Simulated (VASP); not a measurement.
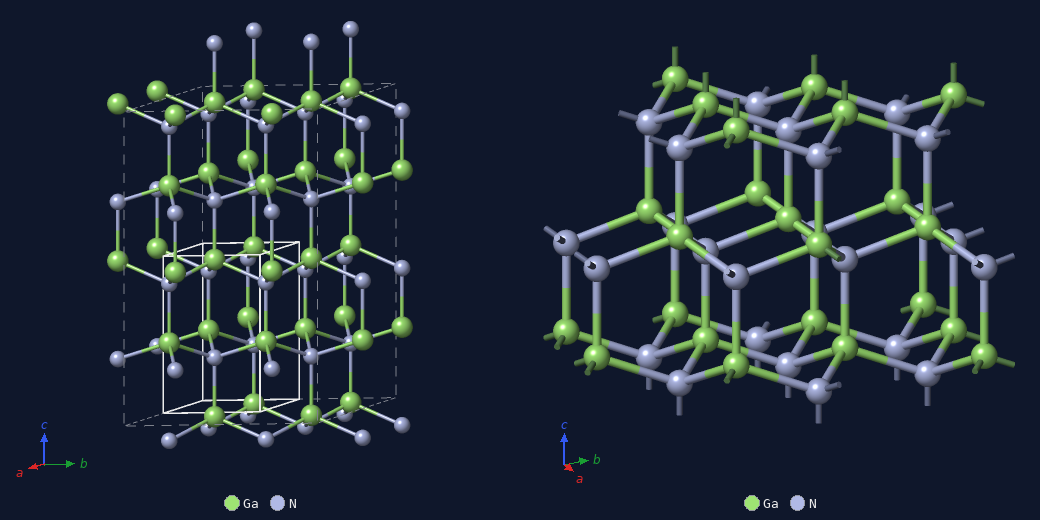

Left: the structure. Right: its underlying net. Nodes are coloured by element. Edges to nodes outside the piece are drawn as stubs.

GaN (space group P6_3mc, No. 186). Coordinates: the geometry relaxed with VASP 6.6.1, VASP Kohn-Sham DFT of a periodic cell, PBE with D3, VASP PAW PBE potentials, recommended.

Bonds are taken as Ga–N below 2.2 Å. Atoms with one bond or none are removed and atoms with two bonds are replaced by edges, until no such atom is left.

The result is a uninodal 4-connected, three-periodic net: Ga and N are 4-connected nodes. It is the lon net, known from lonsdaleite, wurtzite and tridymite. It is a single net, without interpenetration.

```tsv
node	links	point symbol	coordination sequence
Ga and N	4	6^6	4 12 25 44 67
```

Cost: the PBE+D3 cell relaxation behind this (4 atoms in its input) needed 3.3 min (wall time) on one MPI rank of Intel Xeon Platinum 8488C (Sapphire Rapids). Command: `mpirun -np 1 vasp_std > vasp.out`. The host was shared with other jobs, which can slow a run.
